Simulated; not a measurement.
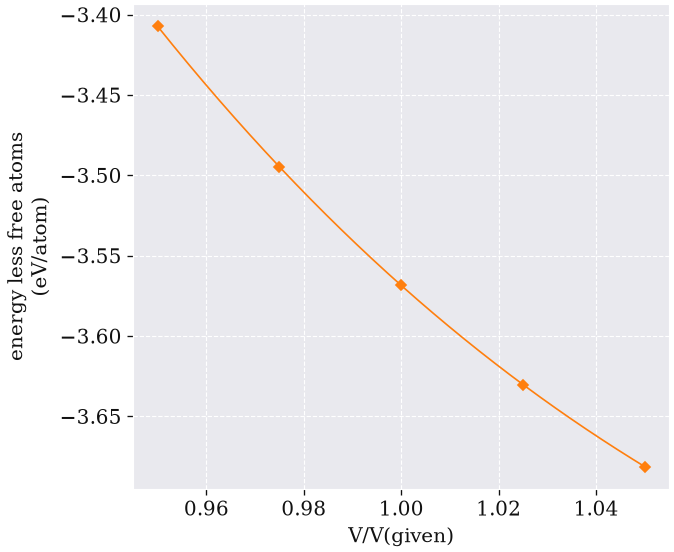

Plotted: energy less free atoms against V/V(given) for Sb, space group I4/mmm (No. 139).

Structure:
```xyz
1
Lattice="-1.5050 1.5050 2.4800 1.5050 -1.5050 2.4800 1.5050 1.5050 -2.4800" Properties=species:S:1:pos:R:3 pbc="T T T"
Sb    0.0000    0.0000    0.0000
```

Computed with an electronic-structure code: periodic Kohn-Sham DFT of a crystal at fixed atoms, scaled to the stated factor times the given cell; pressure positive in compression, energy less spherical unpolarised free atoms. Level: PBE.

method all-electron LAPW; relativity scalar; k mesh 19×19×19; occupations Fermi–Dirac; smearing width 0.05 eV; basis error target 0.25 (meV/atom); nucleus Gaussian.

V(given) is 22.47 Å³/atom.

From this curve and the settings, what does the calculation give for the pressure at the same points?

The pressure falls from 27.0 GPa at V/V(given) 0.950 to 13.2 GPa at 1.050.

```tsv
V/V(given)	pressure (GPa)
0.950	27.0
0.975	22.9
1.000	19.2
1.025	16.0
1.050	13.2
```

Caveats: no spin-orbit coupling on heavy atoms; the volumes run don't bracket the minimum of the energy, so any equilibrium value is extrapolated; the atomic fractions, and in a volume scan the shape, are frozen while scaling, which makes layered, chain and framework solids too stiff.

Cost: 5 timed runs behind this took 36 to 50 s of wall time each (median 42 s), on one thread of Arm Neoverse V2. Launch command: `dft run input.yaml --threads 1 --pin off --max-ram 2048MiB --backend cpu --events-out ev --progress --plain --runs-dir out`. The hosts were shared, and the program was a development build.
